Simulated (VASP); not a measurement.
InAs (space group P6_3mc, No. 186): coordinates from a relaxation with VASP Kohn-Sham DFT of a periodic cell, PW91, VASP PAW PBE potentials, recommended (VASP 6.6.1).

```cif
data_structure
_symmetry_space_group_name_H-M 'P6_3mc'
_symmetry_Int_Tables_number 186
_cell_length_a 4.3654
_cell_length_b 4.3654
_cell_length_c 7.1746
_cell_angle_alpha 90.000
_cell_angle_beta 90.000
_cell_angle_gamma 120.000
_cell_volume 118.41
loop_
_atom_site_label
_atom_site_type_symbol
_atom_site_symmetry_multiplicity
_atom_site_Wyckoff_symbol
_atom_site_fract_x
_atom_site_fract_y
_atom_site_fract_z
_atom_site_occupancy
In1 In 2 b 0.33333 0.66667 0.00063 1
As1 As 2 b 0.33333 0.66667 0.37486 1
```

Bonds are taken as As–In below 3 Å; no other contact counts. Simplification: prune 0- and 1-connected atoms, fold 2-connected ones into links.

What net does this leave?

The result is a uninodal 4-connected, three-periodic net: In and As are 4-connected nodes. It is the lon net, known from lonsdaleite, wurtzite and tridymite. It is a single net, without interpenetration.

```tsv
node	links	point symbol	coordination sequence
In and As	4	6⁶	4 12 25 44 67 96
```

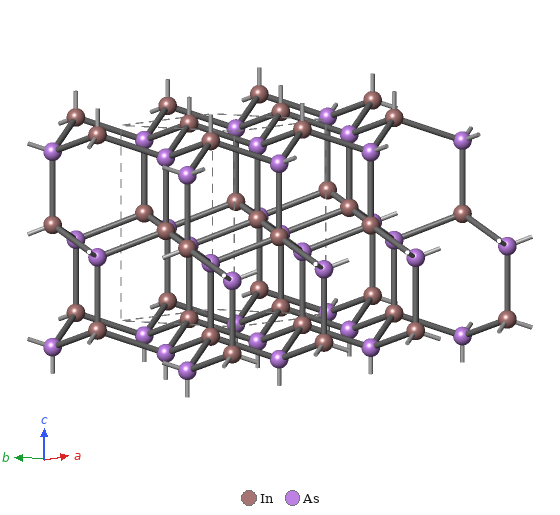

Nodes are coloured by element. Short stubs are edges that leave the cut-out.

The PW91 cell relaxation behind this (4 atoms in its input) took 2.4 min (wall time) on one MPI rank of Intel Xeon 6975P-C (Granite Rapids). The command was `mpirun -np 1 vasp_std > vasp.out`. The host was shared with other jobs.
